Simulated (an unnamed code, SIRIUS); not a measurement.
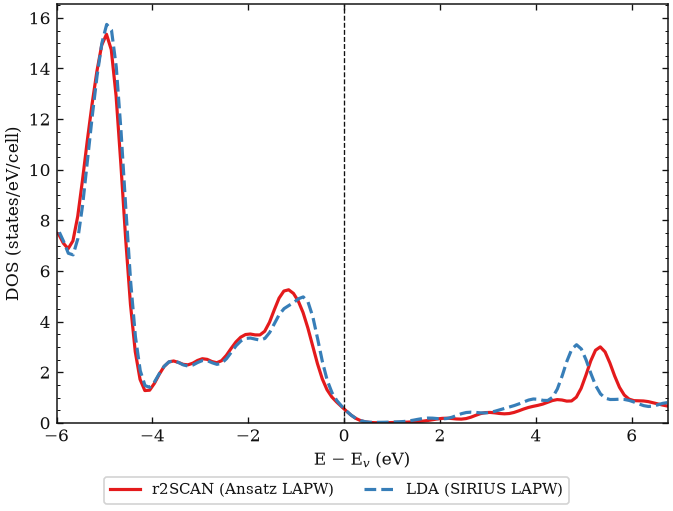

Total densities of states of ZnO, space group P6_3/mmc, 4 atoms in the cell (a = 3.288 Å, c = 7.130 Å (hexagonal axes)), by two methods on the same cell. The DOS curves are built from the levels of the k mesh with Gaussians 0.55 eV wide, which also blur the band edges; ripples of that width can come from the mesh. Each is counted from its own valence-band top.

Q: How do the methods compare?

A: r2SCAN (unnamed-code LAPW) gives a gap of 1.15 eV and LDA (SIRIUS LAPW) gives a gap of 0.76 eV.

Settings. r2SCAN (unnamed-code LAPW): all-electron LAPW, no spin polarisation, no spin-orbit coupling, 9×9×4 k mesh, Fermi-Dirac smearing of 0.05 eV (unnamed code). LDA (SIRIUS LAPW): all-electron FP-LAPW, no spin polarisation, no spin-orbit coupling, 9×9×4 k mesh, Fermi-Dirac smearing of 0.05 eV (SIRIUS 7.12.0).

Gaps are the smallest over all k points computed. The two runs differ in program as well. LDA, GGA and most meta-GGA functionals understate gaps. The usual form of ZnO is wurtzite. The cell is at −4 GPa in r2SCAN.

Wall-clock times with 4 atoms in the input: r2SCAN band structure in the unnamed code, 37 s on 2 threads of Arm Neoverse V1. Each time covers all that its run computed. The hosts were shared, so the times are rough. The unnamed code was a development build.
